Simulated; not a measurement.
Read the following structure.

```yaml
crystal:
  lattice:
    - [3.36011, 0.00000, 0.00000]
    - [0.00000, 3.36011, 0.00000]
    - [0.00000, 0.00000, 3.36011]
  atoms:
    - { symbol: Zr, position: [0.50000, 0.50000, 0.50000] }
    - { symbol: Pt, position: [0.00000, 0.00000, 0.00000] }
```

**Summarise the structure in words.**

Formula: ZrPt. Space group Pm-3m (No. 221), lattice primitive cubic. Type of structure: caesium chloride (CsCl, B2) type. The cell comprises 1 formula unit: 1 Zr, 1 Pt. The neighbours of Zr are eight Pt in a cubic arrangement at 2.91 Å. Pt bonds to eight Zr in a cubic arrangement at 2.91 Å. Some metal-metal contacts may not be counted. The bonds build a three-dimensional framework.

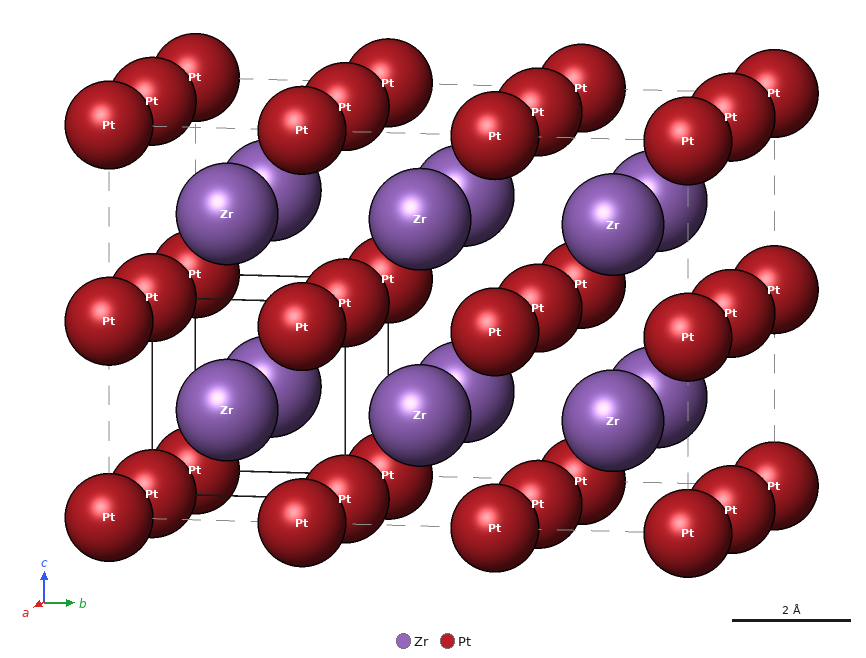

The crystal in a spheres-only representation, seen slightly off an axis. Shown are 2×3×2 repeats of the conventional unit cell, one of them outlined in solid lines. Colours: zirconium purple, platinum red.

Provenance: a structure listed in the Materials Project. Earlier steps of the study may have refined or changed the cell and positions. An electronic-structure calculation with the program was run on it.

At this level of theory the cell isn't at rest (stretched, at -7 GPa), so its distances can differ from those at equilibrium, the more so the softer the solid.

Timing: the run behind this (2 atoms in its input) needed 36 s on one thread (processor not recorded). Launch command: `dft run input.yaml --threads 1 --pin off --max-ram 2048MiB --backend cpu --events-out ev --progress --plain --runs-dir out`. The program was a development build.
